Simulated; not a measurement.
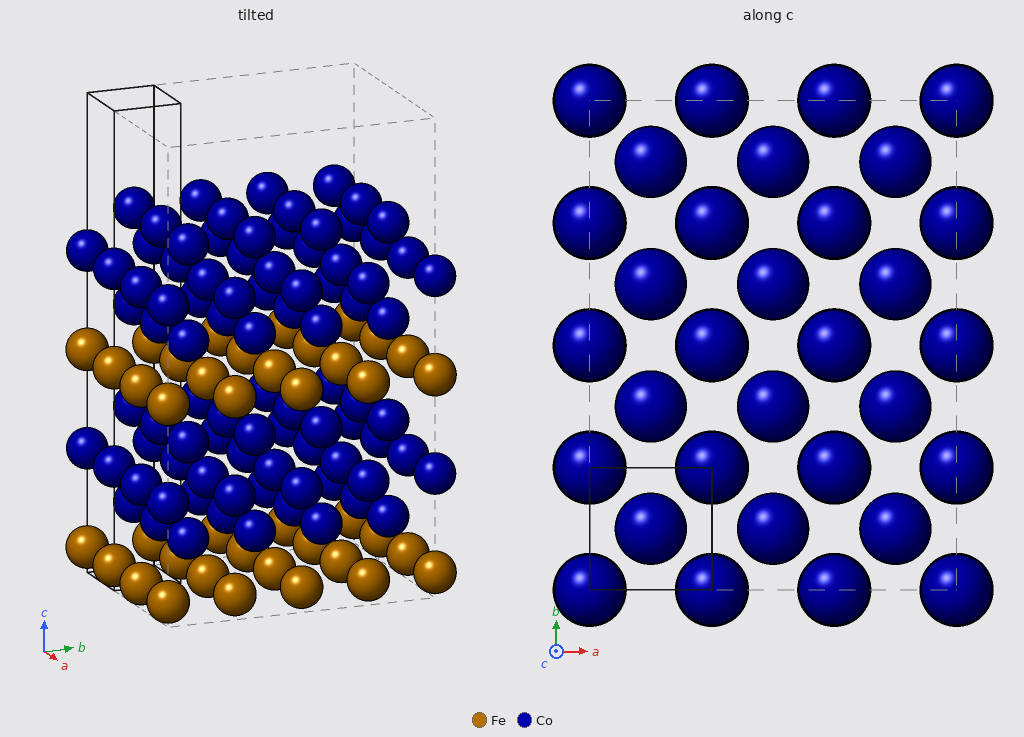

The structure above is drawn in spheres-only style and viewed slightly off an axis and along the c axis. The picture spans 3×4×1 cells, one conventional unit cell being drawn with solid lines. Cell: a = 2.459 Å, b = 2.459 Å, c = 17.051 Å, α = 90.00°, β = 90.00°, γ = 90.00°.

Formula: FeCo3. The lattice is primitive tetragonal and the space group P4mm (No. 99). The cell holds 8 atoms (2 Fe, 6 Co), Z = 2. Fe takes two kinds of site: 1a with eight Co and four Fe in a cuboctahedral arrangement (about 2.5 Å to Co, 2.5 Å to Fe); 1a with four Fe and four Co (about 2.5 Å to Fe, 2.5 Å to Co).

The structure was taken from a structure listed in the Materials Project. The crystal was then opened or pressed together across a cut. It was set up as input for a calculation with the program.

Time and hardware: the PBEsol single point behind this (8 atoms in its input) was stopped at its time limit after 7.8 min of wall time on 2 threads of Arm Neoverse N1, with a peak memory of 2.1 GiB. The host was shared, so the time is rough. The program was a development build.
